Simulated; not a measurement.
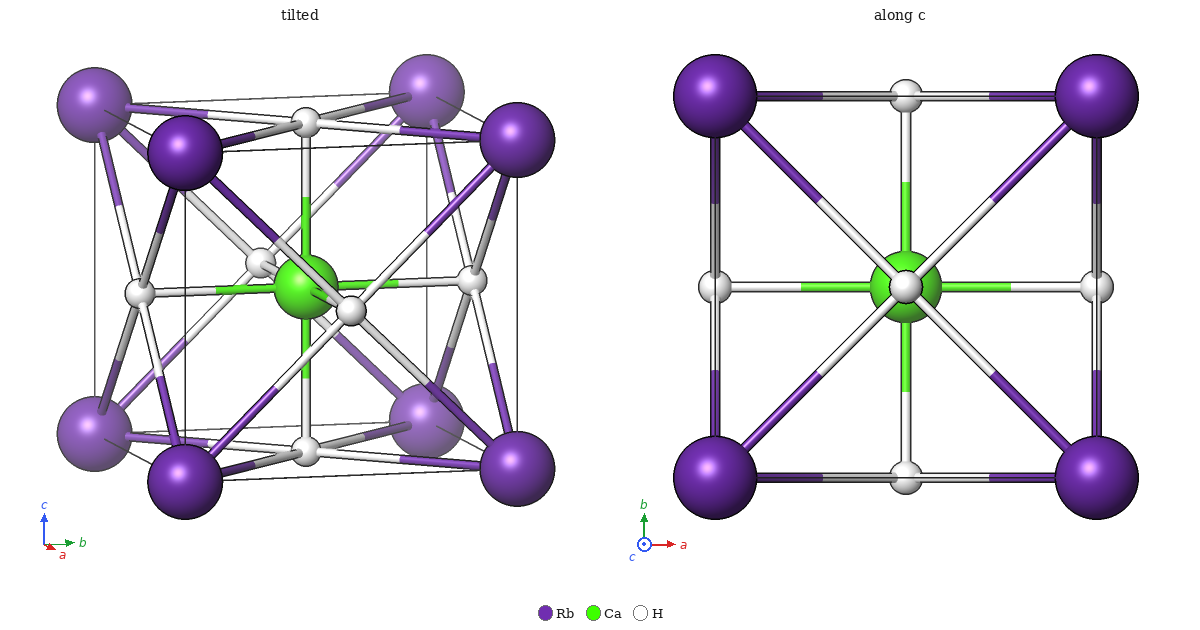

Figure: ball-and-stick view slightly off an axis and along the c axis. Thin lines show the conventional unit cell, with boundary atoms drawn in all their periodic places.

RbCaH3, space group P4/mmm (No. 123), a = 4.632 Å, b = 4.632 Å, c = 4.472 Å, α = 90.00°, β = 90.00°, γ = 90.00°. It goes back to a structure based on an entry of the Crystallography Open Database. The cell was then strained or its atoms displaced on purpose. An electronic-structure calculation with the program was run on it.

This one geometry was computed with an electronic-structure code (DFT, plane waves, PAW) at three levels of theory: r2SCAN, PBE and HSE06. It was relaxed with r2SCAN and then strained.

How does the band gap change with the level of theory?

PBE: a gap of 3.27 eV, indirect, though the smallest direct gap is only 6 meV larger; r2SCAN: a gap of 3.77 eV, direct; HSE06: a gap of 4.44 eV, indirect, though the smallest direct gap is only 10 meV larger.

Collect the results in a table.

| level | cutoff (eV) | k-mesh of the run's cell | gap (eV) | pressure (GPa) |
| --- | --- | --- | --- | --- |
| r2SCAN | 500 | 6×6×6 | 3.77 | -1.0 |
| PBE | 420 | 6×6×6 | 3.27 | -0.5 |
| HSE06 | 420 | 4×4×4 | 4.44 | -0.8 |

Gaps are taken on the k-mesh, the band path or extra points of each run.

Wall time of the runs with 5 atoms in the input: PBE single point, 1.4 s; r2SCAN single point, 3.6 s; HSE06 single point, 22 s. They ran on 4 threads of Arm Neoverse V1. Launch command: `dft run input.yaml --threads 4 --pin off --max-ram 4608MiB --backend cpu --events-out ev --progress --plain --runs-dir out`. This isn't a like-for-like benchmark. The hosts were shared, and the program was a development build.
